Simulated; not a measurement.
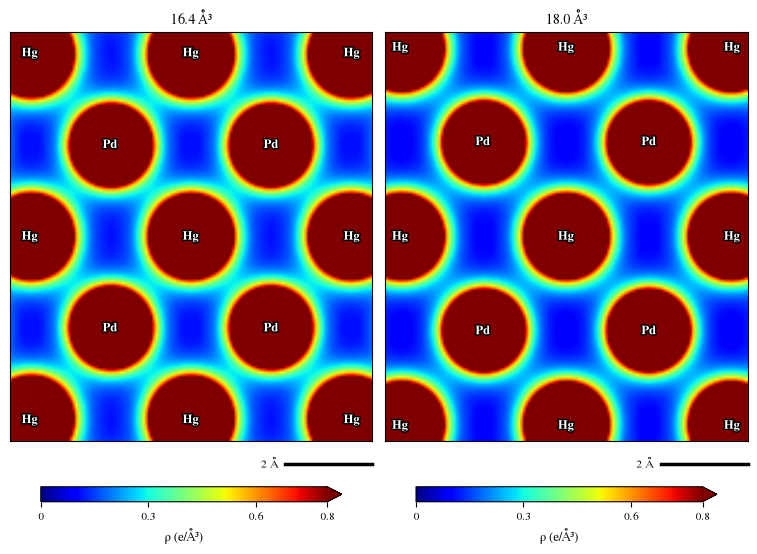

HgPd. The valence electron density of cells scaled evenly to different volumes (given per atom above each panel), on the (11̄0) plane of each (indices in the axes of the cell below), at one length scale and on one colour scale.

Computed with DFT r2SCAN, scalar-relativistic, plane waves, PAW.

The density is the valence pseudo-density of a PAW calculation; it isn't the true density close to the nuclei.

The largest cell:

```cif
data_structure
_symmetry_space_group_name_H-M 'P 1'
_symmetry_Int_Tables_number 1
_cell_length_a 3.0727
_cell_length_b 3.0727
_cell_length_c 3.8143
_cell_angle_alpha 90.000
_cell_angle_beta 90.000
_cell_angle_gamma 90.000
_cell_volume 36.01
loop_
_atom_site_label
_atom_site_type_symbol
_atom_site_fract_x
_atom_site_fract_y
_atom_site_fract_z
_atom_site_occupancy
Hg1 Hg 0.00000 0.00000 0.00000 1
Pd1 Pd 0.50000 0.50000 0.50000 1
```

| volume (Å³/atom) | Hg–Pd contact in the plane (Å) | ρ at its midpoint (e/Å³) | pressure (GPa) | 
| --- | --- | --- | --- |
| 16.43 | 2.804 | 0.289 | 9.6 | 
| 17.48 | 2.863 | ? | ? | 
| 18.01 | 2.891 | 0.246 | −3.5 | 

**What values belong in the row with question marks?**

Over the known rows ln ρ falls by 1.85 per Å of Hg–Pd distance (the line through the two), which gives 0.259 e/Å³ at 2.863 Å; the calculation gives 0.259 e/Å³. For the pressure, a straight line in volume between the neighbouring rows gives 0.9 GPa; the calculation gives 0.0, lower because pressure rises ever faster on compression.

Wall time of the runs with 2 atoms in the input: r2SCAN fixed-volume relaxation (2 runs), 46 to 47 s each; r2SCAN single point, 65 s. They ran on one thread (processor not recorded). Launch command: `dft run input.yaml --threads 1 --pin off --max-ram 2560MiB --backend cpu --events-out ev --progress --plain --runs-dir out`. The times give a sense of scale, and aren't a controlled comparison. The program was a development build.
